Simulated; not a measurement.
## Run report: Ba8Ti8O23, single-point calculation (part 1 of 2)

Ba8Ti8O23 (defect cell, 39 atoms in the cell), computed with DFT PBE, scalar-relativistic, plane waves, PAW, spin-polarised.

The structure derives from an entry of the Crystallography Open Database.

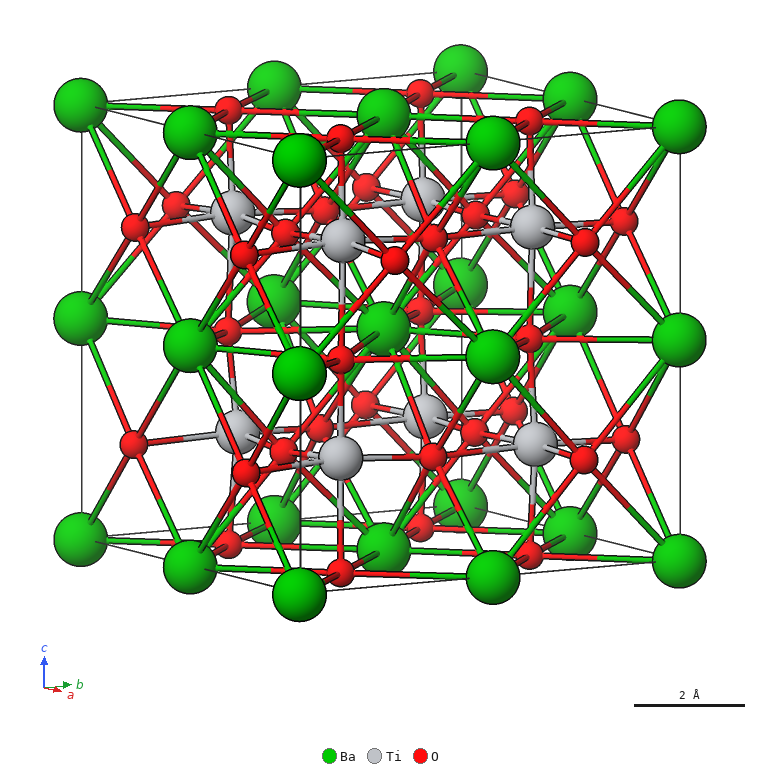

**Figure 1.** The input geometry (ball-and-stick view of the cell of the calculation, seen at an oblique angle). An atom can appear more than once, as a periodic image.

## Results in brief

```csv
quantity,value
outcome,converged
electrons treated,314
free energy,−80706.6096 eV
Fermi energy,12.393 eV
gap on the k-point mesh,none (metallic)
net moment of the cell,1.40 μB
integrated absolute moment,1.56 μB
largest force (length of the vector),0.018 eV/Å
hardware,"4 threads of Arm Neoverse V1, 24 GiB of memory available, shared host"
wall time,2.7 min (CPU time 11 min)
peak memory,2.8 GiB
```

Notes on the run: no lower state was ruled out.

## The input
```yaml
crystal:
  lattice:
    - [7.971, 0.0, 0.0]
    - [0.0, 5.6738, 5.6903]
    - [0.0, -5.6738, 5.6903]
  atoms:
    - { symbol: Ba, position: [-0.0003843738, -0.0024735315, -0.0031109053], spin: 0.01 }
    - { symbol: Ba, position: [-0.0003863415, -0.0026191612, 0.5059847122], spin: 0.01 }
    - { symbol: Ba, position: [-0.0003905327, 0.5071939076, -0.0027691847], spin: 0.01 }
    - { symbol: Ba, position: [-0.000404131, 0.5064248563, 0.5054348131], spin: 0.01 }
    - { symbol: Ba, position: [0.4994483416, -0.0020369452, -0.0029202965] }
    - { symbol: Ba, position: [0.4994834675, -0.0018241792, 0.5066449703] }
    - { symbol: Ba, position: [0.4995076007, 0.5078384839, -0.0023372493] }
    - { symbol: Ba, position: [0.4995253122, 0.5074659663, 0.5066538146] }
    - { symbol: Ti, position: [0.2640016426, 0.2582746408, 0.2574995598], spin: 0.17 }
    - { symbol: Ti, position: [0.2480198641, 0.2546422069, 0.7608100137], spin: 0.07 }
    - { symbol: Ti, position: [0.2478413051, 0.7617510966, 0.2523730904], spin: 0.03 }
    - { symbol: Ti, position: [0.2497200344, 0.7550880642, 0.7526895288], spin: 0.03 }
    - { symbol: Ti, position: [0.7350361654, 0.2582659653, 0.257558052], spin: 0.17 }
    - { symbol: Ti, position: [0.7514011619, 0.2550123003, 0.7608179051], spin: 0.07 }
    - { symbol: Ti, position: [0.7512633446, 0.7617904126, 0.2526533926], spin: 0.03 }
    - { symbol: Ti, position: [0.7493601062, 0.7554234809, 0.7528538317], spin: 0.03 }
    - { symbol: O, position: [-0.0006053843, 0.2489353839, 0.7467023155] }
    - { symbol: O, position: [-0.0004860866, 0.7469003811, 0.2493286573], spin: 0.01 }
    - { symbol: O, position: [-0.0004923592, 0.7496028973, 0.7497910252] }
    - { symbol: O, position: [0.4994899804, 0.2442482362, 0.2436777509], spin: 0.01 }
    - { symbol: O, position: [0.4994152985, 0.24894741, 0.7467052353] }
    - { symbol: O, position: [0.4995552251, 0.7465993713, 0.2493416468] }
    - { symbol: O, position: [0.499545177, 0.7492934696, 0.7494599831] }
    - { symbol: O, position: [0.2407641775, 0.2458377159, 0.4878115039], spin: -0.01 }
    - { symbol: O, position: [0.2431902532, 0.2465938314, 0.9969265247] }
    - { symbol: O, position: [0.2501429846, 0.7475181904, 0.4966789796] }
    - { symbol: O, position: [0.2499198883, 0.7476487664, 0.9977591369] }
    - { symbol: O, position: [0.7582459947, 0.2457227598, 0.4877557351], spin: -0.01 }
    - { symbol: O, position: [0.7557741391, 0.2464267815, 0.9969206372] }
    - { symbol: O, position: [0.7489589227, 0.7473949049, 0.4965295654] }
    - { symbol: O, position: [0.7491523341, 0.7475627429, 0.9976374761] }
    - { symbol: O, position: [0.2402811051, 0.4878679255, 0.2459028922], spin: -0.01 }
    - { symbol: O, position: [0.2501314629, 0.4955927157, 0.7474001473] }
    - { symbol: O, position: [0.2429193593, 0.9971769144, 0.2465475578] }
    - { symbol: O, position: [0.249910788, 0.9967591815, 0.7474840729] }
    - { symbol: O, position: [0.7588115396, 0.4877257905, 0.2457972415], spin: -0.01 }
    - { symbol: O, position: [0.7488795132, 0.4953334264, 0.7473851286] }
    - { symbol: O, position: [0.7560975635, 0.9971293243, 0.2464927338] }
    - { symbol: O, position: [0.7490878811, 0.996546828, 0.7473990854] }
magnetization:
  spin_polarized: true
basis:
  ecutwfc: 420
  fft_grid_basis: typed
kpoints:
  mp_grid: { grid: [2, 2, 2] }
hamiltonian:
  xc: pbe
  pseudopotentials: { kind: paw }
scf:
  occupations: { method: gaussian, width: 0.05 }
  n_extra_bands: 15
output:
  forces: true
  stress: false
  eigenvalues: true
  bader: false
  write_density: false
  volumetric_format: npy
  populations: true
  band_densities:
    - { e_range: [-0.25, 0.25] }
    - { e_range: [-1.2, 0.0] }
    - { e_range: [0.0, 1.2] }
  dos:
    e_range: [-30, 8]
    de: 0.02
    method: { smearing: { sigma: 0.03, scheme: gaussian } }
    projected: { site_lists: { Ba: [Ba], O: [O], Ti: [Ti] } }
checkpoint:
  read: start.run
  write: ck
  compress: false
  write_wavefunctions: false
  write_every: 100000
```

Launched with:
```bash
dft run input.yaml --threads 4 --pin off --max-ram 10240MiB --backend cpu --events-out ev --progress --plain --runs-dir out
```

## Output
```
Warning: the band count 172 (scf.n_extra_bands) hosts the net moment |M| = 0.6200 μB (N_el = 314) but caps the reachable moment at 2·n_bands − N_el = 30.0000 μB, below the 197 bands that the automatic rule leaves for it — a moment growing past the seed, or the majority channel's smearing tail, pins there with fewer empty majority states than that count leaves; raise or omit scf.n_extra_bands unless the cap is intended
Warning: checkpoint.read: spin seed differs: saved a5eab9c1e870…, current 7c94aadb77a9…; the loaded state replaces the seed-built initial guess (but the starting_ns of a DFT+U solve that opens without the state's occupation matrices), so the run may converge into the producing seed's basin, or, where the symmetry group that follows from this deck's starting moments and starting_ns does not hold the saved magnetisation, lose that magnetisation at its first build. Where atoms have moved since the state was saved, this difference can also decide whether moments are moved with them. A self-consistent run of this deck without the state starts from its starting moments and, under a DFT+U term, its starting_ns
scf.n_extra_bands = 15 over 157 filled bands (N_el = 314.0): the run solves 172 bands
Engine: dft, aarch64-unknown-linux-gnu
Pseudopotentials: kind: paw
Pseudopotential: Ba, paw, valence charge 10, recommended cutoff 420 eV (normal), Ba.paw
Pseudopotential: Ti, paw, valence charge 12, recommended cutoff 420 eV (normal), Ti.paw
Pseudopotential: O, paw, valence charge 6, recommended cutoff 420 eV (normal), O.paw
Functional definition: PBE
  parameter kappa = 0.804
  parameter beta = 0.06672455060314922
  exchange = pbe_x(kappa = kappa, mu = beta*pi^2/3)
  correlation = pbe_c(beta = beta)
Crystal: 39 atoms, lattice volume = 514.697 Å³
Basis set: ecut = 420 eV, 10019 PW (Γ), exchange–correlation on 108×108×108 points (8 copies of the dense FFT grid, shifted against one another)
Bands: 172, of which v1, the nominal top of the filled ones, is band 157 counted from 1 (156 counted from 0)
Symmetry: 1 space group operations
Space group: P1 (ITA 1), of the structure as read, at distance tolerance 8.0e-5 Å
Magnetic group: BNS 1.1 (UNI 1), of the structure as read, at distance tolerance 8.0e-5 Å
k-points: 8
Non-local potential: Ba, projectors of the file, l = 0: 3, l = 1: 2, l = 2: 2, l = 3: 2
Non-local potential: Ti, projectors of the file, l = 0: 3, l = 1: 2, l = 2: 3, l = 3: 1
Non-local potential: O, projectors of the file, l = 0: 2, l = 1: 2, l = 2: 1
PAW form: soft (Blöchl's): semilocal exchange-correlation on the pseudo side does not see the compensation charge
PAW one-centre angular grid: Ba, 194 points (default); XC on 64 Gauss nodes
PAW one-centre angular grid: Ti, 590 points (default); XC on 64 Gauss nodes
PAW one-centre angular grid: O, 110 points (default); XC on 64 Gauss nodes
Initial density: read from a saved state, or passed on in memory by an earlier SCF of this step, an earlier step, the calling program or the single point that the run made first
Stability of the state it starts from, as read at its close in the collinear treatment: not read negative (Ritz values of 1 − χ₀K, real part plus size of imaginary part, from 0.62 to 1.2, by its mixing steps under no symmetry); its run was given moments
Starting moments: Σ|m| = 0.7 μB on 18 of 39 sites; this step starts from the density that it was given
Initial wavefunctions: pseudopotential atomic-orbital guess
Functional: x = pbe(κ = 0.804, μ = 0.2195149727645171), c = pbe(β = 0.06672455060314922)
iter 1 solved again at ethr=7.51e-8 eV; its pass at ethr=3.10e-3 eV (dr2=2.36e-4 eV) is discarded
SCF iter   1: F=—  HF=-80706.608780 eV  |F-HF|=—  |Δ(HF+E_count)|=         —  Δρ=6.23e-7 (↑5.16e-7 ↓6.23e-7)  dr2=8.56e-9  dr2_m=3.40e-10  M=1.399 μB ∫|m|=1.563 μB  β_m=0.30  ethr=7.51e-8  ⟨swp⟩=4.1  Hψ=21171  notcnv=0
eigensolver tolerance schedule: the retry pair's looser diagonalisation over-reported the residual by 27553.65 of it (diagonalisation noise at 2.01 of the residual, at the tolerance the schedule requests for it); recorded, not acted on — ethr = c·dr2/N_el stays at c = 1.0e-1
preconditioner: auto → Kerker (q_TF=auto, 2.513 Å⁻¹)  [metal: Δε(μ)=0.022 eV  Ē_g=9.715 eV  σ=0.050 eV  W_gap=0.25  n_scr=146 (ndim 8)  ℏωp=25.0 eV  f_vac=0.000  D(μ)=8.31/eV (n_scr^D=32)]
spin=Collinear: Kerker preconditioning applied to the charge; magnetization (m = ρ↑ − ρ↓) channel mixes plain (no charge-response kernel on spin).
SCF iter   2: F=—  HF=-80706.609564 eV  |F-HF|=—  |Δ(HF+E_count)|=   7.84e-4  Δρ=2.30e-7 (↑2.30e-7 ↓2.04e-7)  dr2=1.15e-9  dr2_m=1.22e-10  M=1.399 μB ∫|m|=1.563 μB  β_m=0.32  ethr=2.73e-12  ⟨swp⟩=8.4  Hψ=12872  notcnv=0
SCF iter   3: F=-80706.609564 eV  HF=-80706.609564 eV  |F-HF|=5.68e-10  |Δ(HF+E_count)|=  1.46e-11  Δρ=1.76e-7 (↑1.61e-7 ↓1.76e-7)  dr2=8.22e-10  dr2_m=9.14e-11  M=1.399 μB ∫|m|=1.563 μB  ethr=1.00e-12  ⟨swp⟩=1.0  Hψ=5576  notcnv=0
SCF 1 converged in 3 iterations: F = -80706.609564 eV  dr2 = 8.22e-10
  greatest PAW one-centre occupation: 0.999 electrons in one spin orbital (limit 2), on the Ti atom at site 9 (counted from 0), in its partial waves of l = 0
NSCF: frozen V_eff on 8 k-points
SCF converged after 3 iterations
Magnetization: 1.3985 μB (157.6993 up, 156.3007 down)
Absolute magnetization: 1.5646 μB (∫|ρ↑−ρ↓|, with the PAW one-centre terms)
Spin contamination: 0.0142 ħ² per cell (⟨S²⟩ above its minimum at these occupations)
Per-site moments (μB) at R_I (Å): [(0.011641338990996888, 1.1502184086362852), (0.009699985334742376, 1.1446841301723227), (0.009702712309253613, 1.1443072514630674), (0.006827429707971199, 1.1443675250801448), (0.0011857546792902614, 1.1569197825262516), (0.0006018585863455359, 1.1447338936504292), (0.0006913814224857559, 1.1424500223200882), (0.0011185228814283876, 1.1375580882251923), (0.1700753464933228, 0.7658736155312145), (0.06629437023084823, 0.7831939404464446), (0.027128123986052265, 0.7807169403019396), (0.034143874594683946, 0.8012036343561789), (0.16958085348979363, 0.7654784381520693), (0.06544774933220861, 0.7831768065424699), (0.026658023629448996, 0.7804481456845596), (0.033398721102534994, 0.7994044808886287), (0.004789916573142006, 0.8170047690671111), (0.007782608280614035, 0.8178241925408641), (0.0020779357072359932, 0.8227840578913702), (0.009051954185906172, 0.7770488935622254), (-0.0040824475584722636, 0.8281370197782401), (-0.0008619176964193459, 0.8292298978559789), (-0.002660933348323144, 0.8217294250422296), (-0.006946035970673303, 0.7682171603866276), (-0.0008482953590319747, 0.7831939404464446), (-0.0019843821786630126, 0.8110727847874604), (-0.0019518017860452803, 0.8126355383387963), (-0.006933962309028147, 0.767849788413898), (-0.0008066992186881015, 0.7831768065424699), (-0.0019459761658571838, 0.8096809874771888), (-0.0019122528451310644, 0.8117276981044855), (-0.006475926700522254, 0.7658736155312145), (-0.004131380597000589, 0.7998162716577102), (0.0011205843597433627, 0.7807169403019396), (-0.0035802312186857606, 0.8012036343561789), (-0.006460881012101111, 0.7654784381520693), (-0.004053889424792943, 0.7977502556969621), (0.0011576868969632266, 0.7804481456845596), (-0.0034804118662932868, 0.7994044808886287)]
Free energy (F): -80706.609564 eV
Harris-Foulkes:  -80706.609564 eV  (|F-HF|=5.68e-10)
Internal energy: -80706.599183 eV  (E = F + TS)
E sigma→0 (E₀):  -80706.604373 eV
Entropy (-TS):   -0.010382 eV (-0.266 meV/atom)
Fermi energy:    12.393320 eV
--- Per-component energies (eV) ---
  E_band       = -1168.562003
  E_kinetic    = 7593.251507
  E_local      = -17054.059614  (includes V_loc(G=0)·N_el)
  E_nonlocal   = 1587.994531
  E_hartree    = 6711.183410
  E_xc         = -3858.040738
  E_vxc        = -4275.145941  (∫ρ·V_xc dr)
  E_paw        = -53803.202995  (= ΣΔE_a)
  E_vpaw       = -2443.026051  (= ΣTr[D̂ρ^β])
  E_aug_tail   = 0.056723  (compensation charges beyond the density's cutoff)
  E_ewald      = -21883.782006
  E_smearing   = -0.010382  (= −TS)
  E_closure    = 0.000000  (closes the sum)
  Σ components = -80706.609564   (vs F -80706.609564, Δ=0.00e0)
```
